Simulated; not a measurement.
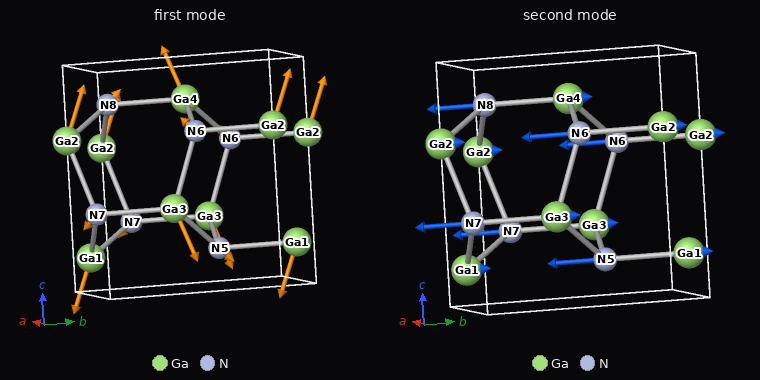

The system is GaN (P6_3mc, No. 186; 8 atoms in the cell); the picture shows the reference structure; its two panels give the patterns of the first and the second mode as arrows. The energy is mapped over two normal modes frozen in (zone-centre modes of the 8-atom cell of this scan, which folds in the wave vector (0, 1/2, 0) of the primitive cell). The first coordinate is: amplitude of mode 11 (302 cm⁻¹), largest displacement; the second: amplitude of mode 13 (501 cm⁻¹), largest displacement. Nothing is relaxed (the cell and all other modes fixed). Grid: 9 × 9 points; 45 points were computed and 36 follow by symmetry. Points are written as (first, second). All energies are given in eV per cell relative to the lowest grid point. All numbers below come from DFT PBE, scalar-relativistic, plane waves, PAW. Settings: cutoff 520 eV, k-mesh 8×6×6 in the order of the run's cell vectors, gaussian smearing 0.05 eV, no spin polarisation.

Its coordinates:

```xyz
8
Lattice="-3.2185 0.0000 0.0000 0.0000 0.0000 -5.2434 0.0000 -5.5747 0.0000" Properties=species:S:1:pos:R:3 pbc="T T T"
Ga   -1.6093   -0.9291   -0.0045
Ga    0.0000   -3.7164   -0.0045
Ga    0.0000   -1.8582   -2.6262
Ga   -1.6093   -4.6456   -2.6262
N    -1.6093   -0.9291   -3.2726
N     0.0000   -3.7164   -3.2726
N     0.0000   -1.8582   -0.6509
N    -1.6093   -4.6456   -0.6509
```

The input of one point:

```yaml
crystal:
  lattice:
    - [-3.2185392711, 0.0, 0.0]
    - [0.0, 0.0, -5.243377885]
    - [1.0e-10, -5.5746735437, 0.0]
  atoms:
    - { symbol: Ga, position: [0.5, 0.0008633592, 0.1666666667] }
    - { symbol: Ga, position: [0.0, 0.0008633592, 0.6666666667] }
    - { symbol: Ga, position: [0.0, 0.5008633592, 0.3333333333] }
    - { symbol: Ga, position: [0.5, 0.5008633592, 0.8333333333] }
    - { symbol: "N", position: [0.5, 0.6241366408, 0.1666666667] }
    - { symbol: "N", position: [0.0, 0.6241366408, 0.6666666667] }
    - { symbol: "N", position: [0.0, 0.1241366408, 0.3333333333] }
    - { symbol: "N", position: [0.5, 0.1241366408, 0.8333333333] }
basis:
  ecutwfc: 520.0
kpoints:
  mp_grid: { grid: [8, 6, 6] }
hamiltonian:
  xc: pbe
  pseudopotentials: { kind: paw, paw: { folder: soft_1 } }
scf:
  occupations: { method: gaussian, width: 0.05 }
output:
  forces: true
  stress: true
  eigenvalues: true
  write_density: true
  write_potential: true
  elf: true
  volumetric_format: npy
```

Range: amplitude of mode 11 (302 cm⁻¹), largest displacement from −0.08 to 0.08 Å; amplitude of mode 13 (501 cm⁻¹), largest displacement from −0.098 to 0.098 Å.

Q: What will the energy surface look like?

A: The lowest grid point is at (0.00 Å, 0.000 Å). No other kind of well shows on this grid. The highest grid point, (−0.08 Å, −0.098 Å), lies 0.656 eV above the lowest. The gap on the k-mesh is 1.7 eV at the lowest point and runs from 1.5 to 1.7 eV over the map.

```tsv
second ↓, first →	−0.08	−0.06	−0.04	−0.02	0.00	0.02	0.04	0.06	0.08
0.098	0.563	0.422	0.321	0.261	0.241	0.261	0.321	0.422	0.563
0.073	0.460	0.321	0.222	0.163	0.143	0.163	0.222	0.321	0.460
0.049	0.378	0.242	0.145	0.086	0.067	0.086	0.145	0.242	0.378
0.025	0.323	0.190	0.094	0.037	0.018	0.037	0.094	0.190	0.323
0.000	0.301	0.169	0.075	0.019	0.000	0.019	0.075	0.169	0.301
−0.025	0.316	0.187	0.094	0.038	0.020	0.038	0.094	0.187	0.316
−0.049	0.376	0.248	0.156	0.101	0.083	0.101	0.156	0.248	0.376
−0.073	0.487	0.360	0.269	0.214	0.196	0.214	0.269	0.360	0.487
−0.098	0.656	0.529	0.439	0.385	0.367	0.385	0.439	0.529	0.656
```

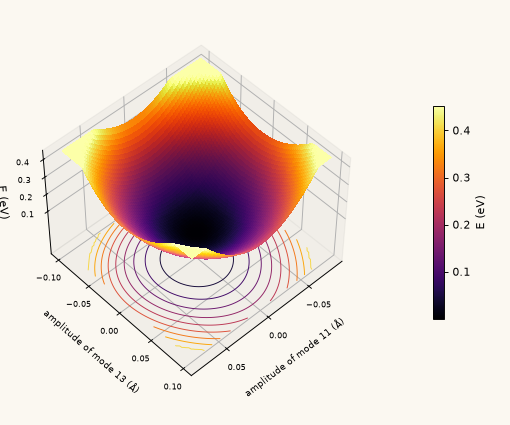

In the figure: a relief with its contours projected below, the highest walls cut off. Between grid points the surface is interpolated.

Each point was launched as `dft run input.yaml --threads 4 --pin off --max-ram 8192MiB --backend cpu --events-out ev --progress --plain --runs-dir out`. The whole map (45 points run) took 9.2 min on 4 threads of Intel(R) Xeon(R) Platinum 8488C (Sapphire Rapids) (shared host).
